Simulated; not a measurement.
Read the following structure.

```xyz
4
Lattice="2.5122 0.0000 0.0000 -1.2561 2.1756 0.0000 0.0000 0.0000 8.3432" Properties=species:S:1:pos:R:3 pbc="T T T"
B     0.0000    1.4504    2.0858
B     1.2561    0.7252    6.2574
N     0.0000    1.4504    6.2574
N     1.2561    0.7252    2.0858
```

Interpret the file: composition, symmetry and coordination.

Answer. The solid is BN. The space group is P6_3/mmc (No. 194); the lattice is primitive hexagonal. With Z = 2, the cell contains 2 B, 2 N. The polyhedra are BN3 triangles; they share corners. Each B has three N in a trigonal planar arrangement at 1.45 Å. Each N has three B in a trigonal planar arrangement at 1.45 Å. The contacts within bonding distance build BN layers parallel to (001).

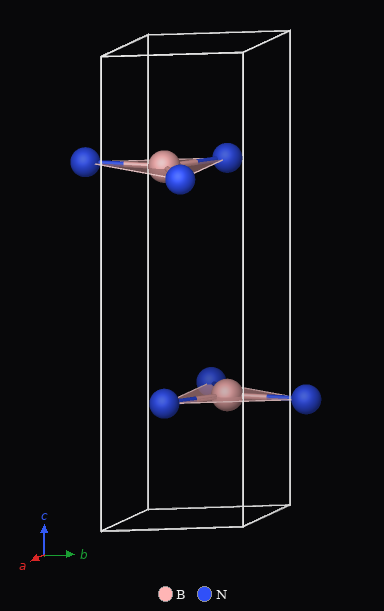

Shown here is a polyhedral view of the crystal, taken slightly off an axis. Thin lines show the conventional unit cell, with boundary atoms drawn in all their periodic places. Some neighbours outside the box are added. Colours: boron pink, nitrogen blue.

The model was built from a structure listed in the Materials Project. Earlier steps of the study, as a rule a relaxation of our own, may have changed the cell and positions, so they can lie some per cent off the listed ones. It was run through an electronic-structure code as a DFT input.

A run of the PBE single point behind this (48 atoms in its input) needed 2.5 s on 4 threads of Intel Xeon 6975P-C (Granite Rapids), with a peak memory of 1.8 GiB. The command was `dft run input.yaml --threads 4 --pin off --max-ram 6144MiB --backend cpu --events-out ev --progress --plain --runs-dir out`. The host was shared with other jobs. The program was a development build.
